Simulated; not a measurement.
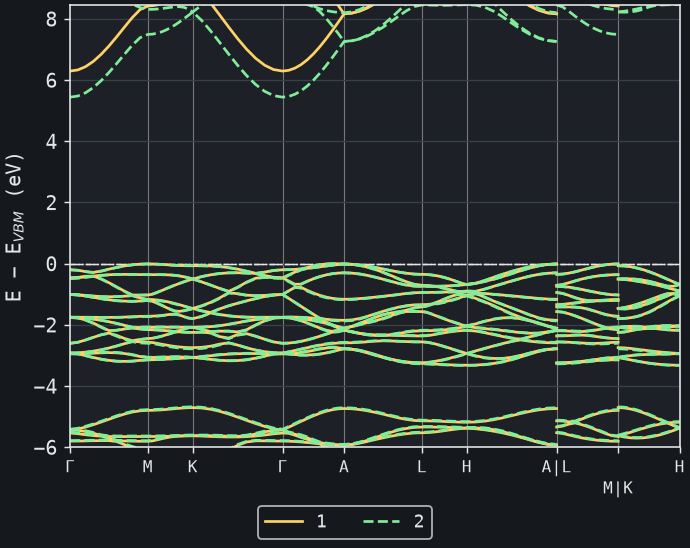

Band structures of SiO$_{2}$, space group P6_422 (No. 181), 9 atoms in the cell (a = 5.061 Å, c = 5.541 Å (hexagonal axes)), by two methods on the same cell. Each is counted from its own valence-band top.

Question: Which curve is which? The methods: LDA, r2SCAN.

Answer: 1 is r2SCAN; 2 is LDA. r2SCAN gives a gap of 6.30 eV along the path and LDA gives a gap of 5.44 eV along the path.

Settings. r2SCAN: built-in PAW, no spin polarisation, no spin-orbit coupling, 6×6×5 k mesh, 500 eV cutoff, Fermi-Dirac smearing of 0.05 eV. LDA: built-in PAW, no spin polarisation, no spin-orbit coupling, 6×6×5 k mesh, 420 eV cutoff, Fermi-Dirac smearing of 0.05 eV.

The PAW data sets were made with another functional. LDA, GGA and most meta-GGA functionals understate gaps. The usual form of SiO2 is α-quartz.

Of two timed runs behind this (inputs of 9 atoms), the shorter needed 20 s of wall time and the longer 33 s, on 4 threads of Arm Neoverse V1 or Intel Xeon at 2.5 GHz (Skylake/Cascade Lake). The hosts were shared with other jobs. The program was a development build.
